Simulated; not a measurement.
**Run report: Sn32HO31 (charge −1), single-point calculation (part 2 of 2)**

Sn32HO31 (defect cell, 64 atoms in the cell, total charge −1); DFT PBE, scalar-relativistic, plane waves, PAW, spin-polarised; cutoff 420 eV, 1×1×1 k-mesh, Gaussian smearing of 0.05 eV, collinear spins. The structure derives from an entry of the Crystallography Open Database.

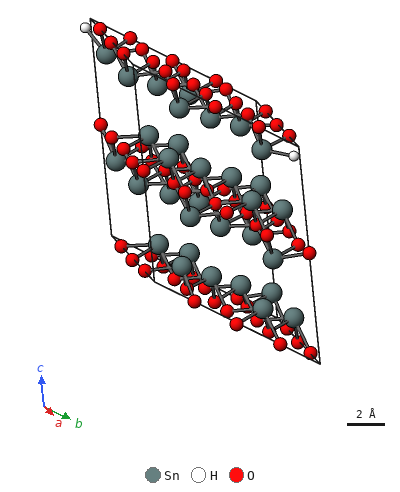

Fig. 1: The input geometry (ball-and-stick view of the cell of the calculation, seen slightly off an axis; bonded neighbours outside the cell are drawn too). An atom can appear more than once, as a periodic image.

**Output, continued**
```
--- Per-component energies (eV) ---
  E_band       = -2955.499285
  E_kinetic    = 11422.101618
  E_local      = -41564.043168  (includes V_loc(G=0)·N_el)
  E_nonlocal   = 467.300698
  E_hartree    = 22608.006424
  E_xc         = -14547.561370
  E_vxc        = -6014.737648  (∫ρ·V_xc dr)
  E_paw        = -137269.599440  (= ΣΔE_a)
  E_vpaw       = -12482.201632  (= ΣTr[D̂ρ^β])
  E_aug_tail   = 0.073243  (compensation charges beyond the density's cutoff)
  E_ewald      = -51487.441280
  E_smearing   = -0.000000  (= −TS)
  E_closure    = -0.000000  (closes the sum)
  E_deformation_potential = -15.393894  (in the stress; not in F)
  Σ components = -210371.163275   (vs F -210371.163275, Δ=0.00e0)
--- Forces (eV/Å), atoms counted from 1 ---
  atom   1  Sn     0.00045229    -0.00841376     0.18874990
  atom   2  Sn    -0.06059411     0.00066120     0.20242333
  atom   3  Sn    -0.00087454     0.01048540     0.18439979
  atom   4  Sn     0.00462463    -0.02114934     0.18982288
  atom   5  Sn     0.00654258     0.00384565     0.18242890
  atom   6  Sn    -0.01537353     0.00608999     0.19602352
  atom   7  Sn     0.00063763    -0.00745337     0.20898122
  atom   8  Sn    -0.00105441     0.01977217     0.19090048
  atom   9  Sn     0.00147926    -0.02256347     0.19018036
  atom  10  Sn    -0.00392857     0.00114495     0.18286415
  atom  11  Sn     0.01361679    -0.00173775     0.20333275
  atom  12  Sn     0.00017159     0.00552807     0.21016747
  atom  13  Sn    -0.00335768     0.02026268     0.19026822
  atom  14  Sn    -0.00832459     0.01077943     0.20653999
  atom  15  Sn     0.06577934     0.00069648     0.19678645
  atom  16  Sn     0.00347093    -0.01239442     0.20531400
  atom  17  Sn     0.01754442    -0.00173477    -0.19436749
  atom  18  Sn    -0.01504405     0.00391896    -0.20432667
  atom  19  Sn    -0.00663971     0.00517695    -0.18817222
  atom  20  Sn    -0.01156150    -0.00060965    -0.19337899
  atom  21  Sn     0.01461004    -0.01118799    -0.17256429
  atom  22  Sn     0.00877951     0.00642749    -0.21327596
  atom  23  Sn     0.00149752    -0.01773805    -0.22443346
  atom  24  Sn     0.00029060    -0.00297098    -0.17928439
  atom  25  Sn    -0.00313636    -0.00577647    -0.21344492
  atom  26  Sn    -0.00715978     0.01903004    -0.21994858
  atom  27  Sn     0.00230178     0.00099941    -0.18342900
  atom  28  Sn    -0.02119210     0.01499646    -0.16929430
  atom  29  Sn     0.01339699    -0.00210882    -0.19154322
  atom  30  Sn     0.00393107    -0.00191727    -0.18496962
  atom  31  Sn    -0.01663142     0.00024423    -0.19702131
  atom  32  Sn     0.01671307    -0.00550596    -0.19826722
  atom  33  H     -0.00527525    -0.00272374    -0.02326716
  atom  34  O      0.00535075     0.00177140     0.01598599
  atom  35  O     -0.00937072    -0.00162548     0.01752219
  atom  36  O     -0.00100183     0.00038983    -0.01059348
  atom  37  O     -0.00048310    -0.00401621    -0.02144775
  atom  38  O     -0.00130297    -0.00170573    -0.01053411
  atom  39  O      0.00604816     0.00268781     0.02101630
  atom  40  O     -0.00792345    -0.00298697     0.01320272
  atom  41  O     -0.00398465    -0.00432247     0.01615121
  atom  42  O     -0.00510554    -0.00768721     0.00604134
  atom  43  O      0.00092230    -0.00302040    -0.02139718
  atom  44  O     -0.00045498    -0.00182102    -0.00938441
  atom  45  O     -0.00255831    -0.00093951    -0.01248323
  atom  46  O      0.00700675     0.01006044     0.00269608
  atom  47  O      0.00791760     0.00279023     0.01145720
  atom  48  O     -0.00040708    -0.00133181    -0.02000621
  atom  49  O     -0.00612539     0.01982323    -0.01157518
  atom  50  O      0.00522269    -0.00130346    -0.01880655
  atom  51  O     -0.00490839    -0.00512364     0.02832940
  atom  52  O     -0.00238568    -0.02102529     0.00941733
  atom  53  O      0.00323061     0.00158701     0.02601532
  atom  54  O      0.00466610     0.02232596     0.00265404
  atom  55  O      0.00873922    -0.01609902    -0.01731330
  atom  56  O     -0.00217129     0.00202213    -0.02037059
  atom  57  O     -0.00621408    -0.00137705    -0.00433236
  atom  58  O      0.00299611     0.00219880     0.00454586
  atom  59  O     -0.00599699    -0.00594841    -0.00804780
  atom  60  O     -0.00218034    -0.00053307     0.01651460
  atom  61  O      0.00525504     0.00715060    -0.00663943
  atom  62  O      0.00570513    -0.00195473     0.01727865
  atom  63  O      0.00312582     0.00552323    -0.00498387
  atom  64  O      0.00069617     0.00041722     0.01088365
  max |Σ_I F_I| component: 9.00e-6 eV/Å
--- Band table (eV) ---
  k-point 0 ↑: bands = ["-12.0809", "-12.0707", "-12.0354", "-12.0279", "-12.0268", "-12.0108", "-12.0021", "-11.9918", "-11.9916", "-11.9910", ... 173 levels left out ..., "-8.0981", "-8.0884", "-8.0553", "-8.0435", "-8.0376", "-8.0364", "-7.7052", "-7.5901", "0.6324", "1.0350", "1.0371", "1.1767", "1.2008", "1.2609", "1.4191", "1.4298", "1.4395", "1.4627", "1.4833", "1.5473", "1.5677", "1.6788", "2.2952", "2.2997", "2.3424", "2.3598", "2.3824", "2.4978", "2.5494",
      "2.5500", "2.6203", "2.7930", "2.8162", "2.8164", "2.8226", "2.8657", "2.9397", "2.9725", "2.9732", "3.5812", "3.6388", "3.6622", "3.6629", "3.6704", "3.7161", "3.7362", "3.7609", "3.8801", "3.8959", "4.1464", "4.1542", "4.1575", "4.3609", "4.3879", "4.6235", "4.6244", "4.6323", "4.8282", "4.8367", "4.8915", "4.9868", "5.0301", "5.0339", "5.1732", "5.1820", "5.2076", "5.2311", "5.2512", "5.2602",
      "5.2605", "5.2957", "5.2965", "5.3057", "5.3184", "5.3304", "5.3563", "5.3935", "5.4049", "5.4611", "5.5484", "5.5548", "5.5615", "5.5658", "5.6218", "5.8779", "6.0378", "6.1040", "6.2857", "6.4586", "6.5817", "6.5831", "6.6246", "6.6384", "6.6477", "6.6564", "6.6804", "6.6988", "6.8512", "6.8720", "6.9339", "6.9668", "7.0067", "7.0845", "7.1051", "7.1075", "7.1757", "7.1901", "7.2013", "7.2325",
      "7.2769", "7.2835", "7.2847", "7.2992", "7.4243", "7.4385", "7.4521", "7.5586", "7.5606", "7.6862", "7.9320", "7.9417", "8.0336", "8.0741", "8.1045", "8.1050", "8.5862", "8.6225", "8.6308", "8.6363", "8.6519", "8.7036", "8.7071", "8.7188", "9.6366", "9.8097", "10.2162", "11.0455", "11.5168", "11.5520", "11.8327", "11.8762", "11.9046", "11.9067", "11.9332", "11.9455", "12.0205", "12.0460", "12.0677", "12.1558",
      "12.1794", "12.2489", "12.3031", "12.3143", "12.3318", "12.3334", "12.3491", "12.3661", "12.3701", "12.4390", "12.6792", "12.7354", "12.8062", "12.9819", "13.0503", "13.0659", "13.1528", "13.2128", "13.2654", "13.5653", "13.6001", "13.6178", "13.6249", "13.6479", "13.6932", "13.8119", "14.0055", "14.1109", "14.1805", "14.3839", "14.4023", "14.5298", "14.6290", "14.9129", "15.0567", "15.1420", "15.1455", "15.1917", "15.2119", "15.2363",
      "15.2657", "15.2685", "15.2819", "15.3480", "15.3657", "15.4156", "15.4389", "15.5828", "15.6580", "15.6990", "15.7015"]
  k-point 0 ↓: bands = ["-12.0809", "-12.0707", "-12.0354", "-12.0279", "-12.0268", "-12.0108", "-12.0021", "-11.9918", "-11.9916", "-11.9910", ... 173 levels left out ..., "-8.0981", "-8.0884", "-8.0553", "-8.0435", "-8.0376", "-8.0364", "-7.7052", "-7.5901", "0.6324", "1.0350", "1.0371", "1.1767", "1.2008", "1.2609", "1.4191", "1.4298", "1.4395", "1.4627", "1.4833", "1.5473", "1.5677", "1.6788", "2.2952", "2.2997", "2.3424", "2.3598", "2.3824", "2.4979", "2.5494",
      "2.5500", "2.6203", "2.7930", "2.8162", "2.8164", "2.8226", "2.8657", "2.9397", "2.9725", "2.9732", "3.5812", "3.6388", "3.6622", "3.6629", "3.6704", "3.7161", "3.7362", "3.7609", "3.8801", "3.8959", "4.1464", "4.1542", "4.1575", "4.3609", "4.3879", "4.6235", "4.6244", "4.6323", "4.8282", "4.8367", "4.8915", "4.9868", "5.0301", "5.0339", "5.1732", "5.1820", "5.2076", "5.2311", "5.2512", "5.2602",
      "5.2605", "5.2957", "5.2965", "5.3057", "5.3184", "5.3304", "5.3563", "5.3935", "5.4049", "5.4611", "5.5484", "5.5548", "5.5615", "5.5658", "5.6218", "5.8779", "6.0378", "6.1040", "6.2857", "6.4586", "6.5817", "6.5831", "6.6246", "6.6384", "6.6477", "6.6564", "6.6804", "6.6988", "6.8512", "6.8720", "6.9339", "6.9668", "7.0067", "7.0845", "7.1051", "7.1075", "7.1757", "7.1901", "7.2013", "7.2325",
      "7.2769", "7.2835", "7.2847", "7.2992", "7.4243", "7.4385", "7.4521", "7.5586", "7.5606", "7.6862", "7.9320", "7.9417", "8.0336", "8.0740", "8.1045", "8.1050", "8.5862", "8.6225", "8.6308", "8.6363", "8.6519", "8.7036", "8.7071", "8.7188", "9.6366", "9.8097", "10.2162", "11.0455", "11.5168", "11.5520", "11.8327", "11.8762", "11.9046", "11.9067", "11.9332", "11.9455", "12.0205", "12.0460", "12.0677", "12.1558",
      "12.1794", "12.2489", "12.3031", "12.3143", "12.3318", "12.3334", "12.3491", "12.3661", "12.3701", "12.4390", "12.6792", "12.7354", "12.8062", "12.9819", "13.0503", "13.0659", "13.1528", "13.2128", "13.2654", "13.5653", "13.6001", "13.6178", "13.6249", "13.6479", "13.6932", "13.8119", "14.0055", "14.1109", "14.1805", "14.3839", "14.4023", "14.5298", "14.6290", "14.9129", "15.0567", "15.1420", "15.1455", "15.1917", "15.2119", "15.2363",
      "15.2657", "15.2685", "15.2819", "15.3480", "15.3657", "15.4156", "15.4389", "15.5828", "15.6580", "15.6990", "15.7015"]
--- Löwdin populations: 64 sites ---
  site symbol       q [e]    m [muB]
     0     Sn     13.2033     0.0000
     1     Sn     13.2911    -0.0000
     2     Sn     13.2033     0.0000
     3     Sn     13.2227    -0.0000
     4     Sn     13.2094     0.0000
     5     Sn     13.2056     0.0000
     6     Sn     13.2134    -0.0000
     7     Sn     13.2220    -0.0000
     8     Sn     13.2221    -0.0000
     9     Sn     13.2095     0.0000
    10     Sn     13.2054     0.0000
    11     Sn     13.2134    -0.0000
    12     Sn     13.2229    -0.0000
    13     Sn     13.2032     0.0000
    14     Sn     13.2911    -0.0000
    15     Sn     13.2030     0.0000
    16     Sn     13.2001     0.0000
    17     Sn     13.1995     0.0000
    18     Sn     13.2197    -0.0000
    19     Sn     13.2192    -0.0000
    20     Sn     13.2929     0.0000
    21     Sn     13.2153    -0.0000
    22     Sn     13.2237    -0.0000
    23     Sn     13.2154     0.0000
    24     Sn     13.2153    -0.0000
    25     Sn     13.2238    -0.0000
    26     Sn     13.2152     0.0000
    27     Sn     13.2928     0.0000
    28     Sn     13.2194    -0.0000
    29     Sn     13.2197    -0.0000
    30     Sn     13.2003     0.0000
    31     Sn     13.2002     0.0000
    32      H      1.1977    -0.0000
    33      O      6.7571     0.0000
    34      O      6.7580    -0.0000
    35      O      6.7508     0.0000
    36      O      6.7492     0.0000
    37      O      6.7509     0.0000
    38      O      6.7580    -0.0000
    39      O      6.7512     0.0000
    40      O      6.7572     0.0000
    41      O      6.7484     0.0000
    42      O      6.7562    -0.0000
    43      O      6.7525     0.0000
    44      O      6.7559     0.0000
    45      O      6.7483     0.0000
    46      O      6.7512     0.0000
    47      O      6.7494     0.0000
    48      O      6.7559     0.0000
    49      O      6.7591    -0.0000
    50      O      6.7605     0.0000
    51      O      6.7561     0.0000
    52      O      6.7604     0.0000
    53      O      6.7560     0.0000
    54      O      6.7558     0.0000
    55      O      6.7590    -0.0000
    56      O      6.7603     0.0000
    57      O      6.7604     0.0000
    58      O      6.7591    -0.0000
    59      O      6.7603     0.0000
    60      O      6.7591    -0.0000
    61      O      6.7603     0.0000
    62      O      6.7603     0.0000
    63      O      6.7604     0.0000
  spilling = 0.003540 (of n_electrons = 636.000000)
--- Bader charges: 64 sites ---
  site symbol  charge [e]  shift [e]    m [muB]
     0     Sn      1.2260     0.0025     0.0000
     1     Sn      1.1000     0.0027     0.0000
     2     Sn      1.2260     0.0025     0.0000
     3     Sn      1.2037     0.0018     0.0000
     4     Sn      1.2166     0.0022     0.0000
     5     Sn      1.2214     0.0026     0.0000
     6     Sn      1.2232     0.0023     0.0000
     7     Sn      1.2046     0.0018     0.0000
     8     Sn      1.2045     0.0018     0.0000
     9     Sn      1.2163     0.0022     0.0000
    10     Sn      1.2215     0.0026     0.0000
    11     Sn      1.2232     0.0023     0.0000
    12     Sn      1.2034     0.0018     0.0000
    13     Sn      1.2262     0.0026     0.0000
    14     Sn      1.0998     0.0027     0.0000
    15     Sn      1.2265     0.0026     0.0000
    16     Sn      1.2215     0.0026     0.0000
    17     Sn      1.2222     0.0027     0.0000
    18     Sn      1.2061     0.0018     0.0000
    19     Sn      1.2068     0.0018     0.0000
    20     Sn      1.1430     0.0017     0.0000
    21     Sn      1.2145     0.0022     0.0000
    22     Sn      1.2077     0.0022     0.0000
    23     Sn      1.2165     0.0023     0.0000
    24     Sn      1.2146     0.0022     0.0000
    25     Sn      1.2075     0.0022     0.0000
    26     Sn      1.2167     0.0023     0.0000
    27     Sn      1.1429     0.0017     0.0000
    28     Sn      1.2065     0.0018     0.0000
    29     Sn      1.2059     0.0018     0.0000
    30     Sn      1.2215     0.0026     0.0000
    31     Sn      1.2216     0.0026     0.0000
    32      H     -0.4559     0.0005     0.0000
    33      O     -1.2630     0.0026     0.0000
    34      O     -1.2650     0.0024     0.0000
    35      O     -1.2563     0.0020     0.0000
    36      O     -1.2521     0.0024     0.0000
    37      O     -1.2564     0.0020     0.0000
    38      O     -1.2650     0.0024     0.0000
    39      O     -1.2606     0.0029     0.0000
    40      O     -1.2630     0.0026     0.0000
    41      O     -1.2551     0.0025     0.0000
    42      O     -1.2617     0.0022     0.0000
    43      O     -1.2617     0.0027     0.0000
    44      O     -1.2614     0.0023     0.0000
    45      O     -1.2551     0.0025     0.0000
    46      O     -1.2606     0.0029     0.0000
    47      O     -1.2524     0.0024     0.0000
    48      O     -1.2566     0.0017     0.0000
    49      O     -1.2609     0.0023     0.0000
    50      O     -1.2631     0.0025     0.0000
    51      O     -1.2567     0.0017     0.0000
    52      O     -1.2630     0.0025     0.0000
    53      O     -1.2565     0.0017     0.0000
    54      O     -1.2565     0.0017     0.0000
    55      O     -1.2608     0.0024     0.0000
    56      O     -1.2628     0.0023     0.0000
    57      O     -1.2631     0.0025     0.0000
    58      O     -1.2609     0.0023     0.0000
    59      O     -1.2627     0.0023     0.0000
    60      O     -1.2610     0.0023     0.0000
    61      O     -1.2628     0.0023     0.0000
    62      O     -1.2627     0.0023     0.0000
    63      O     -1.2631     0.0025     0.0000
  estimated error of the sums over rays = 5.1e-4 e
```

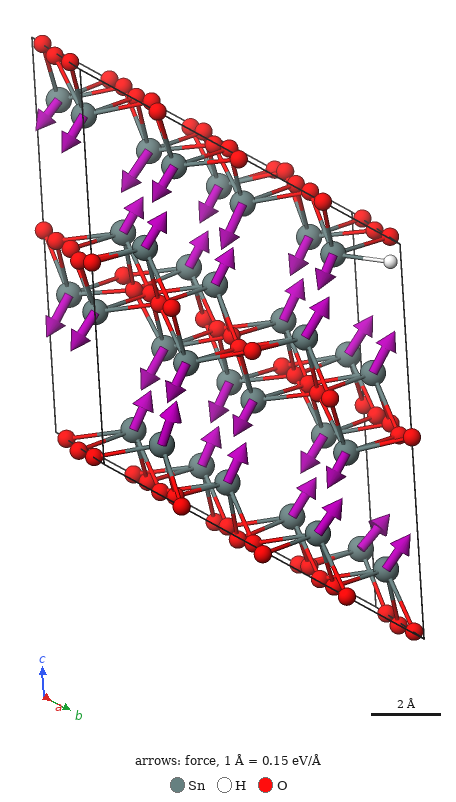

Fig. 2: Forces on the atoms as pink arrows (ball-and-stick view of the cell of the calculation, seen at an oblique angle); the smallest are left out. The largest act on Sn23 (0.23 eV/Å); Sn26 (0.22 eV/Å); Sn2, Sn7, Sn12, Sn22, Sn25 (0.21 eV/Å); Sn14, Sn15, Sn16 (0.21 eV/Å), among others. Atoms are counted from 1 in the order of the input and aren't labelled in the picture. 

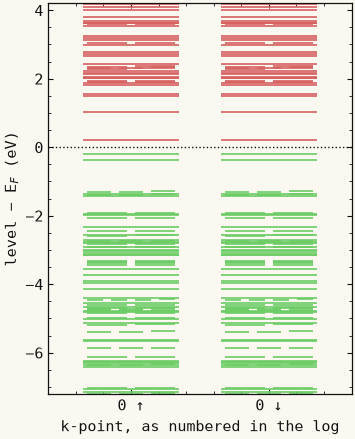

Fig. 3: Kohn–Sham levels near the Fermi level (dotted) at the few k-points that the log prints; levels within 0.02 eV of each other stand side by side. Among these points the highest filled and lowest empty levels are 0.41 eV apart, which is the gap on the mesh.

**Results in brief**

- outcome: converged
- electrons treated: 636
- free energy: −210371.1633 eV
- Fermi energy: 10.013 eV
- gap on the k-point mesh: 0.41 eV
- net moment of the cell: 0.00 μB
- integrated absolute moment: 0.00 μB
- largest force (length of the vector): 0.225 eV/Å
- hardware: 8 threads of Arm Neoverse N1, 98 GiB of memory available, shared host
- wall time: 2.5 min (CPU time 19 min)
- peak memory: 2.5 GiB

**Remarks**

Warnings of the run: starting moments were lost or changed. The cell is charged and computed with a neutralising background, so its energy and pressure depend on the cell and aren't those of a real crystal. The mesh needn't hold the band edges, so the true gap of this method can differ. The k-point mesh may be coarse for a cell of this size, so the results may not be converged.
